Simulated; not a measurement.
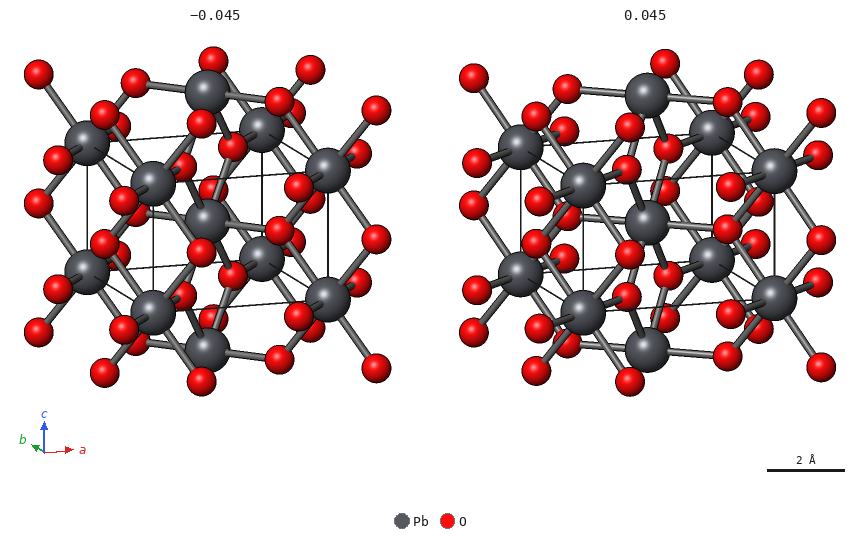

Solid PbO₂ (set up in P4_2/mnm), under uniaxial strain along a (b, c and atoms relaxed), with energies (extrapolated to zero smearing) counted from the relaxed crystal, which is the row at zero. The picture shows the first and the last member. A ball-and-stick model of the cell of the calculation, seen slightly off an axis.

Computed with an electronic-structure code: DFT PBE, scalar-relativistic, plane waves, PAW. Settings: plane-wave cutoff 420 eV; k-point mesh 8 × 8 × 10; occupations gaussian; smearing width 0.1 eV; no spin polarisation; force threshold 0.008 eV/Å.

```
strain  energy (meV/atom)  a (Å)  b (Å)  c (Å)
−0.045               4.09  4.853  5.222  3.460
 −0.03               1.46  4.929  5.175  3.453
−0.015               0.08  5.005  5.130  3.447
   0.0               0.00  5.081  5.081  3.443
 0.015               0.15  5.158  5.026  3.434
  0.03                  ?      ?      ?      ?
 0.045               4.06  5.310  4.942  3.412
```

Estimate the missing row from the others, and compare with the calculation.

A parabola through three neighbouring rows (0.0, 0.015, 0.045) gives, with Lagrange weights, (−0.3333)(0.00) + (1.0000)(0.15) + (0.3333)(4.06) = 1.50 meV/atom. The calculation gives 1.54 meV/atom (a = 5.234 Å, b = 4.983 Å, c = 3.423 Å). The estimate is 0.04 meV/atom too low. From the first member to the last: O–Pb 2.200 → 2.241 Å, O–Pb 2.209 → 2.203 Å.

The whole series:

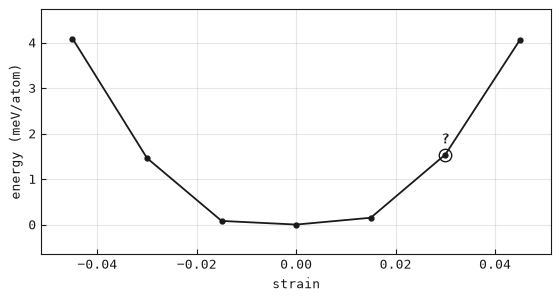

Whether another phase lies lower wasn't checked.

Wall-clock times with 6 atoms in the input, where recorded: PBE single point, 15 s; PBE cell relaxation (6 runs), 4 to 4.9 min each. They ran on one thread of Arm Neoverse V1. Launch command: `dft run input.yaml --threads 1 --pin off --max-ram 2560MiB --backend cpu --events-out ev --progress --plain --runs-dir out`. Each time covers all that its run computed. The hosts were shared with other jobs. The program was a development build.
